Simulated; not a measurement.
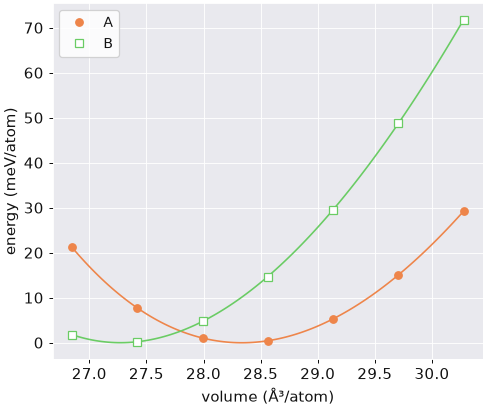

The figure compares two calculations of the energy against volume, each curve from its own zero. The first is for NbTe₂, space group P-3m1 (No. 164).

The cell holds 3 atoms.

Method: plane-wave DFT, no spin polarisation; energies at scaled volumes of the given cell, shape and fractions fixed, counted from the fit's minimum, third-order Birch-Murnaghan fit. Level: r2SCAN.

- k mesh: 8×8×4
- occupations: Fermi–Dirac
- smearing width: 0.05 eV
- potentials: built-in PAW
- wave cutoff: 500 eV
- density cutoff: 2000 eV

In the second, the level changes from r2SCAN to PBEsol. The second calculation uses wave cutoff 420.0 eV.

**Which of A and B is the second calculation, and what did the change do?**

B. The equilibrium volume falls from 28.34 to 27.27 Å³/atom (−3.8 %) and the bulk modulus rises from 79.2 to 84.0 GPa (+6.1 %).

For both, limits of the calculation: the atomic fractions, and in a volume scan the shape, are frozen while scaling, which makes layered, chain and framework solids too stiff.

V0 and the bulk modulus come from third-order Birch–Murnaghan fits.

Wall time of the runs with 3 atoms in the input: PBEsol single point (7 runs), 3.2 to 5.6 s each; r2SCAN single point (7 runs), 6.9 to 11 s each; PBEsol equation of state, 28 s; r2SCAN equation of state, 61 s. They ran on one thread of Intel Xeon at 2.3 GHz. This isn't a like-for-like benchmark. The hosts were shared with other jobs. The program was a development build.
